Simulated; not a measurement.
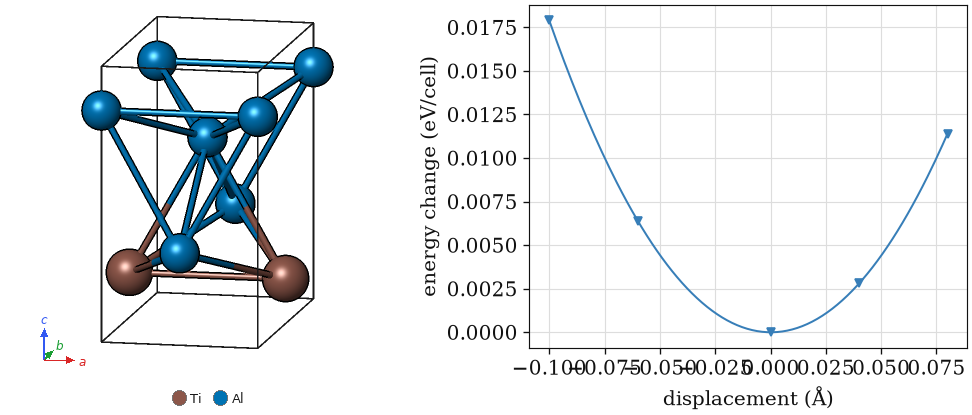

The picture above shows the energy change against displacement for TiAl₃, space group Pmm2 (No. 25). The cell is drawn beside the plot.

Structure:
```
CELL_PARAMETERS angstrom
2.78139 0.00000 0.00000
0.00000 4.67107 0.00000
0.00000 0.00000 4.89340
ATOMIC_POSITIONS crystal
Ti 0.00000 0.50000 0.16317
Al 0.50000 0.50000 0.66405
Al 0.50000 0.00000 0.33311
Al 0.00000 0.00000 0.83967
```

Calculation: one atom of a crystal moved along a line, all else fixed, by plane-wave density functional theory with PAW datasets, free energies less that of the undisturbed cell, pressure positive in compression; scalar-relativistic. Level: PBEsol, no spin polarisation.

- wave cutoff: 420 eV
- k mesh: 18×10×10
- occupations: Gaussian
- smearing width: 0.15 eV
- k shift: (0, 0, 0) (mesh steps)
- start: relaxed
- moved atom: 4
- direction: (0.7071, 0.7071, 0) (Cartesian unit vector)

From this curve and the settings, what does the calculation give for the force along the direction (sum over moved atoms) and pressure at the same points?

The force along the direction (sum over moved atoms) falls from 0.3595 eV/Å at displacement −0.10 Å to −0.2864 eV/Å at 0.08 Å, and changes sign near 0.00 Å. The pressure goes from 0.156 GPa at displacement −0.10 Å to 0.106 GPa at 0.08 Å, not monotonically, with a low of 0.016 GPa at 0.00 Å.

```tsv
displacement (Å)	force along the direction (sum over moved atoms) (eV/Å)	pressure (GPa)
-0.10	0.3595	0.156
-0.06	0.2141	0.066
0.00	0.0000	0.016
0.04	-0.1424	0.038
0.08	-0.2864	0.106
```

Timing: 5 of the runs behind this (PBEsol single point; inputs of 4 atoms) needed 28 to 78 s of wall time each (median 57 s), on one thread of Intel Xeon Platinum 8488C (Sapphire Rapids). Launch command: `dft run input.yaml --threads 1 --pin off --max-ram 2560MiB --backend cpu --events-out ev --progress --plain --runs-dir out`. The hosts were shared with other jobs. The program was a development build.
